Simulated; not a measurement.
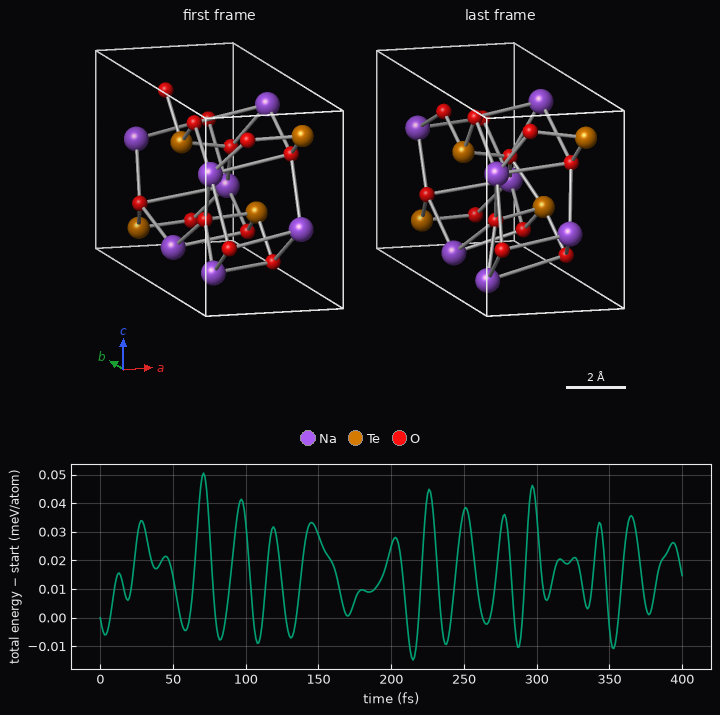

First-principles dynamics of Na2TeO3 with a Na vacancy (23 atoms in the cell, charge -1), 400 fs long. It starts from the last geometry of an earlier run, with fresh velocities. Style: ball-and-stick. Shown: the simulation cell, slightly off an axis. Bonds to atoms that aren't drawn are left out.

Level of theory: DFT PBE-D3(BJ), scalar-relativistic, plane waves, PAW. Set-up: plane-wave cutoff 420 eV; k-point mesh 2 × 1 × 1; Fermi-Dirac smearing 0.05 eV; low-accuracy preset; constant energy (NVE); velocities drawn for 910 K; time step 1 fs.

How well is the energy conserved, and can the run be trusted?

Answer. The total energy stays between −0.015 and 0.051 meV per atom of its start. A straight-line fit has a slope that amounts to +0.0028 meV per atom over 400 fs (under 0.1 % of the mean kinetic energy), and the ripple about it is 0.1 % of the kinetic energy's fluctuation. With a drift under 2 % and a ripple under 7 %, the integration is accurate. Over the second half the temperature averages 763 K (spread ±70 K). The potential energy in the second half lies on average 18.2 meV per atom above the first frame.

Limits of the set-up: the program's low-accuracy preset was used; the periodic images lie only 5.0 Å apart, so the values are limited by the cell's size; the cell is charged, on a uniform background, and energies carry no finite-size correction.

Run time: the PBE-D3(BJ) dynamics run behind this (23 atoms in its input) needed 16 min of wall time on one thread of AMD EPYC 7R13 (Zen 3), with a peak memory of 0.72 GiB. The command was `dft run input.yaml --threads 1 --pin off --max-ram 3072MiB --backend cpu --events-out ev --progress --plain --runs-dir out`. The host was shared with other jobs. The program was a development build.
